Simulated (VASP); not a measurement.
Geometry relaxation, with input and output: Zn (part 2 of 2)

The same run, continued: Zn (1 atom in the cell); Kohn-Sham DFT of a periodic cell, PBE with dDsC, VASP PAW PBE potentials, minimal, release 54, no spin polarisation (VASP 6.6.1); cutoff 580 eV, 12×12×12 k-mesh, methfessel-paxton of 0.1 eV. The structure derives from a Materials Project entry. Some settings of this run were made unusual or wrong on purpose.

Geometry of the input (Å; fractional positions):
```
0.0000  1.9648  1.9648
1.9648  0.0000  1.9648
1.9648  1.9648  0.0000
Zn 0.0000  0.0000  0.0000
```

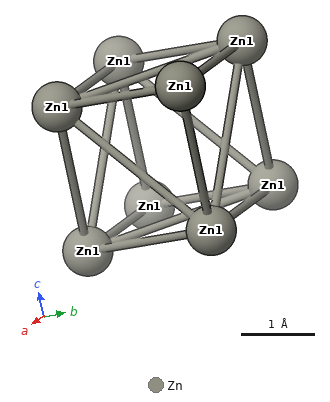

The geometry at step 2 of the log (ball-and-stick view of the cell of the calculation, seen slightly off an axis; atoms are numbered from 1 in the order of the input).

Parts of OUTCAR, continued
```
  FORCE on cell =-STRESS in cart. coord.  units (eV):
  Direction    XX          YY          ZZ          XY          YZ          ZX
  --------------------------------------------------------------------------------------
  -------------------------------------------------------------------------------------
  Total      -0.31823    -0.31823    -0.31823    -0.00000    -0.00000     0.00000
  in kB     -33.61162   -33.61162   -33.61162    -0.00000    -0.00000     0.00000
  external pressure =      -33.61 kB  Pullay stress =        0.00 kB

 VOLUME and BASIS-vectors are now :
 -----------------------------------------------------------------------------
  energy-cutoff  :      580.00
  volume of cell :       15.17
      direct lattice vectors                 reciprocal lattice vectors
     0.000000000  1.964776000  1.964776000    -0.254481936  0.254481936  0.254481936
     1.964776000  0.000000000  1.964776000     0.254481936 -0.254481936  0.254481936
     1.964776000  1.964776000  0.000000000     0.254481936  0.254481936 -0.254481936

 POSITION                                       TOTAL-FORCE (eV/Angst)
 -----------------------------------------------------------------------------------
      0.00000      0.00000      0.00000         0.000000      0.000000      0.000000
 -----------------------------------------------------------------------------------
    total drift:                               -0.000000      0.000000     -0.000000

  FREE ENERGIE OF THE ION-ELECTRON SYSTEM (eV)
  ---------------------------------------------------
  free  energy   TOTEN  =        -1.3689054184 eV

  energy  without entropy=       -1.3690358469  energy(sigma->0) =       -1.36894889

--------------------------------------- Ionic step        2  -------------------------------------------

 number of electron      12.0000001 magnetization

------------------------ aborting loop because EDIFF is reached ----------------------------------------

  dDsC method for vdW energy calculation

  Number of pair interactions contributing to vdW energy:   41858

  Edisp (eV):   -0.31434

  FORCE on cell =-STRESS in cart. coord.  units (eV):
  Direction    XX          YY          ZZ          XY          YZ          ZX
  --------------------------------------------------------------------------------------
  -------------------------------------------------------------------------------------
  Total       1.34613     1.34613     1.34613     0.00000     0.00000     0.00000
  in kB     171.94936   171.94936   171.94936     0.00000     0.00000     0.00000
  external pressure =      171.95 kB  Pullay stress =        0.00 kB

 VOLUME and BASIS-vectors are now :
 -----------------------------------------------------------------------------
  energy-cutoff  :      580.00
  volume of cell :       12.54
      direct lattice vectors                 reciprocal lattice vectors
    -0.000000000  1.844119099  1.844119099    -0.271132163  0.271132163  0.271132163
     1.844119099 -0.000000000  1.844119099     0.271132163 -0.271132163  0.271132163
     1.844119099  1.844119099 -0.000000000     0.271132163  0.271132163 -0.271132163

 POSITION                                       TOTAL-FORCE (eV/Angst)
 -----------------------------------------------------------------------------------
      0.00000      0.00000      0.00000         0.000000      0.000000      0.000000
 -----------------------------------------------------------------------------------
    total drift:                               -0.000000      0.000000     -0.000000

  FREE ENERGIE OF THE ION-ELECTRON SYSTEM (eV)
  ---------------------------------------------------
  free  energy   TOTEN  =        -1.2447887109 eV

  energy  without entropy=       -1.2446098052  energy(sigma->0) =       -1.24472908

--------------------------------------- Ionic step        3  -------------------------------------------

 number of electron      12.0000005 magnetization

------------------------ aborting loop because EDIFF is reached ----------------------------------------

  dDsC method for vdW energy calculation

  Number of pair interactions contributing to vdW energy:   35792

  Edisp (eV):   -0.29731

  FORCE on cell =-STRESS in cart. coord.  units (eV):
  Direction    XX          YY          ZZ          XY          YZ          ZX
  --------------------------------------------------------------------------------------
  -------------------------------------------------------------------------------------
  Total      -0.06581    -0.06581    -0.06581     0.00000     0.00000     0.00000
  in kB      -7.21442    -7.21442    -7.21442     0.00000     0.00000     0.00000
  external pressure =       -7.21 kB  Pullay stress =        0.00 kB

 VOLUME and BASIS-vectors are now :
 -----------------------------------------------------------------------------
  energy-cutoff  :      580.00
  volume of cell :       14.61
      direct lattice vectors                 reciprocal lattice vectors
    -0.000000000  1.940500049  1.940500049    -0.257665544  0.257665544  0.257665544
     1.940500049 -0.000000000  1.940500049     0.257665544 -0.257665544  0.257665544
     1.940500049  1.940500049 -0.000000000     0.257665544  0.257665544 -0.257665544

 POSITION                                       TOTAL-FORCE (eV/Angst)
 -----------------------------------------------------------------------------------
      0.00000      0.00000      0.00000         0.000000     -0.000000     -0.000000
 -----------------------------------------------------------------------------------
    total drift:                               -0.000000      0.000000      0.000000

  FREE ENERGIE OF THE ION-ELECTRON SYSTEM (eV)
  ---------------------------------------------------
  free  energy   TOTEN  =        -1.3680307651 eV

  energy  without entropy=       -1.3682856704  energy(sigma->0) =       -1.36811573

--------------------------------------- Ionic step        4  -------------------------------------------

 number of electron      12.0000002 magnetization

------------------------ aborting loop because EDIFF is reached ----------------------------------------

  dDsC method for vdW energy calculation

  Number of pair interactions contributing to vdW energy:   36272

  Edisp (eV):   -0.29813

  FORCE on cell =-STRESS in cart. coord.  units (eV):
  Direction    XX          YY          ZZ          XY          YZ          ZX
  --------------------------------------------------------------------------------------
  -------------------------------------------------------------------------------------
  Total      -0.01402    -0.01402    -0.01402     0.00000     0.00000    -0.00000
  in kB      -1.54802    -1.54802    -1.54802     0.00000     0.00000    -0.00000
  external pressure =       -1.55 kB  Pullay stress =        0.00 kB

 VOLUME and BASIS-vectors are now :
 -----------------------------------------------------------------------------
  energy-cutoff  :      580.00
  volume of cell :       14.51
      direct lattice vectors                 reciprocal lattice vectors
    -0.000000000  1.935784780  1.935784780    -0.258293177  0.258293177  0.258293177
     1.935784780 -0.000000000  1.935784780     0.258293177 -0.258293177  0.258293177
     1.935784780  1.935784780  0.000000000     0.258293177  0.258293177 -0.258293177

 POSITION                                       TOTAL-FORCE (eV/Angst)
 -----------------------------------------------------------------------------------
      0.00000      0.00000      0.00000        -0.000000     -0.000000      0.000000
 -----------------------------------------------------------------------------------
    total drift:                                0.000000      0.000000     -0.000000

  FREE ENERGIE OF THE ION-ELECTRON SYSTEM (eV)
  ---------------------------------------------------
  free  energy   TOTEN  =        -1.3667589528 eV

  energy  without entropy=       -1.3670805206  energy(sigma->0) =       -1.36686614

--------------------------------------- Ionic step        5  -------------------------------------------

 number of electron      12.0000001 magnetization

 Free energy of the ion-electron system (eV)
  ---------------------------------------------------
  ext. energy  EPLUGINS =         0.00000000
  ---------------------------------------------------
  free energy    TOTEN  =        -1.06799469 eV

  energy without entropy =       -1.06832861  energy(sigma->0) =       -1.06810600

 E-fermi :   3.3646     XC(G=0): -11.8240     alpha+bet : -7.8187

 val. band max:        3.2425022765   @ k =  -0.4167   0.3333   0.0000
 cond. band min:       3.3648472744   @ k =  -0.3333   0.3333   0.1667
 fundamental gap:      0.1223449978
 Fermi energy:         3.3645801720

 k-point     1 :       0.0000    0.0000    0.0000
  band No.  band energies     occupation
      1      -7.3113      2.00000
      2      -4.3324      2.00000
      3      -4.3324      2.00000
      4      -4.3324      2.00000
      5      -3.9179      2.00000
      6      -3.9179      2.00000
      7      22.3504      0.00000
      8      22.3504      0.00000
      9      22.3504      0.00000
     10      22.6673      0.00000

 k-point     2 :       0.0833    0.0000    0.0000
  band No.  band energies     occupation
      1      -7.0953      2.00000
      2      -4.3508      2.00000
      3      -4.3072      2.00000
      4      -4.3072      2.00000
      5      -3.9248      2.00000
      6      -3.9248      2.00000
      7      19.0887      0.00000
      8      21.7012      0.00000
      9      21.7012      0.00000
     10      22.5089      0.00000

 k-point     3 :       0.1667    0.0000    0.0000
  band No.  band energies     occupation
      1      -6.4739      2.00000
      2      -4.3720      2.00000
      3      -4.2572      2.00000
      4      -4.2572      2.00000
      5      -3.9236      2.00000
      6      -3.9236      2.00000
      7      14.9071      0.00000
      8      20.7406      0.00000
      9      20.7406      0.00000
     10      22.2962      0.00000

 k-point     4 :       0.2500    0.0000    0.0000
  band No.  band energies     occupation
      1      -5.6284      2.00000
      2      -4.2461      2.00000
      3      -4.2461      2.00000
      4      -4.1962      2.00000
      5      -3.8614      2.00000
      6      -3.8614      2.00000
      7      10.9769      0.00000
      8      19.9936      0.00000
      9      19.9936      0.00000
     10      21.9663      0.00000

 k-point     5 :       0.3333    0.0000    0.0000
  band No.  band energies     occupation
      1      -5.1893      2.00000
      2      -4.2825      2.00000
      3      -4.2825      2.00000
      4      -3.7476      2.00000
      5      -3.7476      2.00000
      6      -3.1766      2.00000
      7       7.3910      0.00000
      8      19.5206      0.00000
      9      19.5206      0.00000
     10      21.5900      0.00000

 [... the levels of 18 k-points are left out ...]

 k-point    24 :      -0.4167    0.1667    0.0000
  band No.  band energies     occupation
      1      -4.8979      2.00000
      2      -4.4328      2.00000
      3      -4.1829      2.00000
      4      -3.9674      2.00000
      5      -3.6583      2.00000
      6       1.0274      2.00000
      7       3.0854      2.00057
      8      13.1231      0.00000
      9      16.9396      0.00000
     10      19.2432      0.00000

 [... further k-points ...]

------------------------ aborting loop because EDIFF is reached ----------------------------------------

  Hirshfeld-DOM and Hirshfeld charges and relative Volumes:
            ion         q(e)           q(e)           rel_vol
   -----------------------------------------------------------
      1     Zn          0.000          0.000          1.102

  dDsC method for vdW energy calculation

  Number of pair interactions contributing to vdW energy:   36272

  Edisp (eV):   -0.29833

  FORCE on cell =-STRESS in cart. coord.  units (eV):
  Direction    XX          YY          ZZ          XY          YZ          ZX
  --------------------------------------------------------------------------------------
  -------------------------------------------------------------------------------------
  Total      -0.00115    -0.00115    -0.00115     0.00000     0.00000     0.00000
  in kB      -0.12692    -0.12692    -0.12692     0.00000     0.00000     0.00000
  external pressure =       -0.13 kB  Pullay stress =        0.00 kB

 VOLUME and BASIS-vectors are now :
 -----------------------------------------------------------------------------
  energy-cutoff  :      580.00
  volume of cell :       14.48
      direct lattice vectors                 reciprocal lattice vectors
    -0.000000000  1.934512443  1.934512443    -0.258463057  0.258463057  0.258463057
     1.934512443 -0.000000000  1.934512443     0.258463057 -0.258463057  0.258463057
     1.934512443  1.934512443  0.000000000     0.258463057  0.258463057 -0.258463057

 POSITION                                       TOTAL-FORCE (eV/Angst)
 -----------------------------------------------------------------------------------
      0.00000      0.00000      0.00000         0.000000      0.000000     -0.000000
 -----------------------------------------------------------------------------------
    total drift:                                0.000000      0.000000      0.000000

  FREE ENERGIE OF THE ION-ELECTRON SYSTEM (eV)
  ---------------------------------------------------
  free  energy   TOTEN  =        -1.3663275888 eV

  energy  without entropy=       -1.3666615146  energy(sigma->0) =       -1.36643890

 reached required accuracy - stopping structural energy minimisation
```

CONTCAR
```
Zn
   1.00000000000000
    -0.0000000000000000    1.9345124426174054    1.9345124426174056
     1.9345124426174056   -0.0000000000000000    1.9345124426174056
     1.9345124426174058    1.9345124426174054    0.0000000000000000
  Zn
     1
Direct
     0.0000000000000000    0.0000000000000000   -0.0000000000000000

  0.00000000E+00  0.00000000E+00  0.00000000E+00
```

Trajectory as extended XYZ (Å, eV, eV/Å), 5 frames, from step=0 to step=4
```
1
Lattice="0.0000 1.9648 1.9648 1.9648 0.0000 1.9648 1.9648 1.9648 0.0000" Properties=species:S:1:pos:R:3:forces:R:3 step=0 energy=-1.36891
Zn    0.0000    0.0000    0.0000    0.0000   0.0000   0.0000
1
Lattice="-0.0000 1.8441 1.8441 1.8441 -0.0000 1.8441 1.8441 1.8441 -0.0000" Properties=species:S:1:pos:R:3:forces:R:3 step=1 energy=-1.24479
Zn    0.0000    0.0000    0.0000    0.0000   0.0000   0.0000
1
Lattice="-0.0000 1.9405 1.9405 1.9405 -0.0000 1.9405 1.9405 1.9405 -0.0000" Properties=species:S:1:pos:R:3:forces:R:3 step=2 energy=-1.36803
Zn    0.0000    0.0000    0.0000    0.0000   0.0000   0.0000
1
Lattice="-0.0000 1.9358 1.9358 1.9358 -0.0000 1.9358 1.9358 1.9358 0.0000" Properties=species:S:1:pos:R:3:forces:R:3 step=3 energy=-1.36676
Zn    0.0000    0.0000    0.0000    0.0000   0.0000   0.0000
1
Lattice="-0.0000 1.9345 1.9345 1.9345 -0.0000 1.9345 1.9345 1.9345 0.0000" Properties=species:S:1:pos:R:3:forces:R:3 step=4 energy=-1.36633
Zn    0.0000    0.0000    0.0000    0.0000   0.0000   0.0000
```

The VASP run behind this: on one MPI rank of Intel Xeon 6975P-C (Granite Rapids). Command: `mpirun -np 1 vasp_std > vasp.out`.
